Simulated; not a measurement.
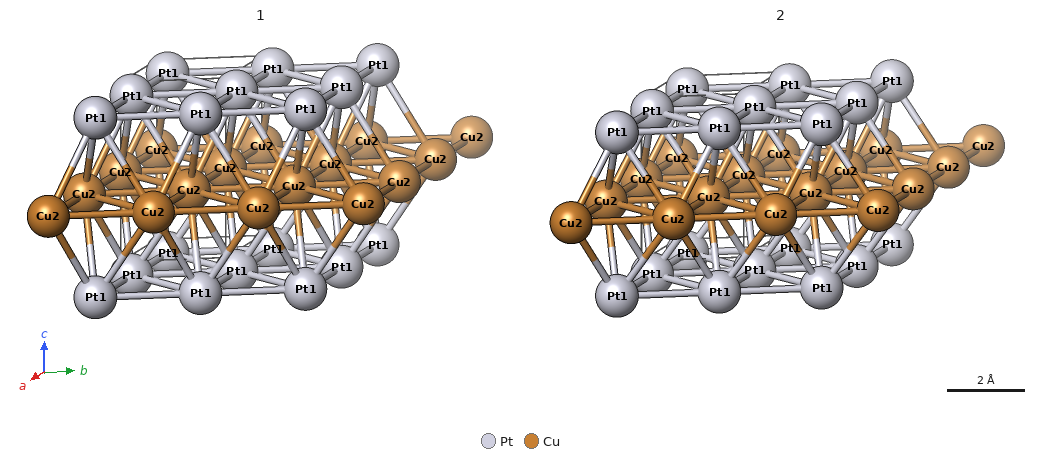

Two geometries of crystalline CuPt (a generated structure, set up in P-6m2) (coarse preliminary run), drawn at one scale. One is the start of a relaxation, the other its converged end. A ball-and-stick model of the cell of the calculation, repeated 3 × 3 × 1 with one cell outlined, seen slightly off an axis.

Method: DFT PBE, scalar-relativistic, plane waves, PAW. Settings: plane-wave cutoff 420 eV; k-point mesh 9 × 9 × 4; occupations gaussian; smearing width 0.1 eV; no spin polarisation; cell and atoms relaxed; force threshold 0.05 eV/Å; at most 60 steps.

Question: Which of the two is the end point?

Answer: Structure 2 is the relaxed one. Case: Au → Cu on all its sites, cell and atoms relaxed. The energy falls by 164 meV per atom in 4 accepted moves (5 points after the start). All forces vanish by symmetry, so only the cell relaxes. Pressure: −18.05 GPa at the start and 0.03 GPa at the end. At 1 point the geometry stayed and the basis and grid were re-selected for the new cell (energy shift of 1.4 meV per atom at most each time). No atom moves by more than 0.005 Å relative to the cell. Cell: a = b 2.793 → 2.721 Å (−2.6 %), c 4.819 → 4.385 Å (−9.0 %). Volume −13.6 %. Some distances before and after: Pt1–Cu2 2.899 → 2.697 Å, Pt1–Pt1 2.793 → 2.721 Å, Cu2–Cu2 2.793 → 2.721 Å. The space group stays P-6m2 (No. 187). The run took of the order of 16 core-seconds on a shared host.
